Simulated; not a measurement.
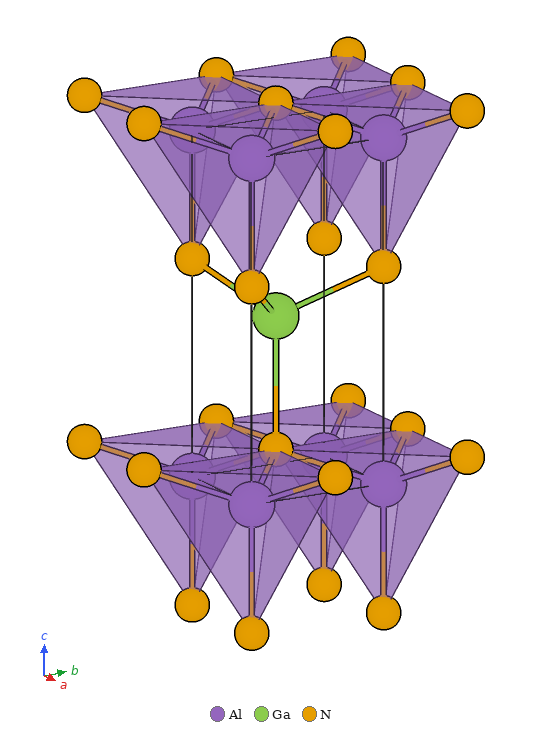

Figure: polyhedral view slightly off an axis. The parallelepiped is the simulation cell. Some atoms of the next cells are drawn as well.

Input for the calculation:
```yaml
crystal:
  lattice:
    - [3.1452826441, 0.0, 0.0]
    - [-1.572641322, 2.4515052047, 0.0]
    - [0.0, 0.0, 5.09689373]
  atoms:
    - { symbol: Al, position: [0.0, 0.0, 0.99926377] }
    - { symbol: Ga, position: [0.6666666667, 0.3333333333, 0.49717421] }
    - { symbol: "N", position: [0.6666666667, 0.3333333333, 0.11180364] }
    - { symbol: "N", position: [0.0, 0.0, 0.62815839] }
basis:
  ecutwfc: 500
kpoints:
  mp_grid: { grid: [12, 12, 6] }
hamiltonian:
  xc: r2scan
scf:
  occupations: { method: gaussian, width: 0.05 }
output:
  forces: true
  stress: true
  eigenvalues: true
```
Run as:
```sh
dft run input.yaml --threads 1 --pin off --max-ram 2560MiB --backend cpu --events-out ev --progress --plain --runs-dir out
```

Level of theory: DFT r2SCAN, scalar-relativistic, plane waves, PAW. Settings were a basis cut at 500 eV, a 12×12×6 grid in reciprocal space, Gaussian smearing of 0.05 eV, no spin polarisation.

Q: Is the electronic structure metallic or gapped?

A: An insulator at this level, with a gap of 3.55 eV on the k-mesh (the true edges may lie between mesh points, so the gap can be somewhat smaller).

Q: What pressure does the calculation give for this cell?

A: The computed pressure is 29.0 GPa (compressed: it would expand). The stress isn't hydrostatic: its largest component is 63.9 GPa in size.

The model was built from a structure listed in the Materials Project. The cell was then strained or its atoms displaced on purpose. It went into a calculation with the program.

At this level of theory the run's own cell isn't at rest (compressed, at 29 GPa and forces up to 2.4 eV/Å), so its distances can differ from those at equilibrium, the more so the softer the solid.

The r2SCAN single point behind this (4 atoms in its input) took 73 s of wall time on one thread of Intel Xeon at 2.5 GHz (Skylake/Cascade Lake), with a peak memory of 0.62 GiB. The host was shared with other jobs. The program was a development build.
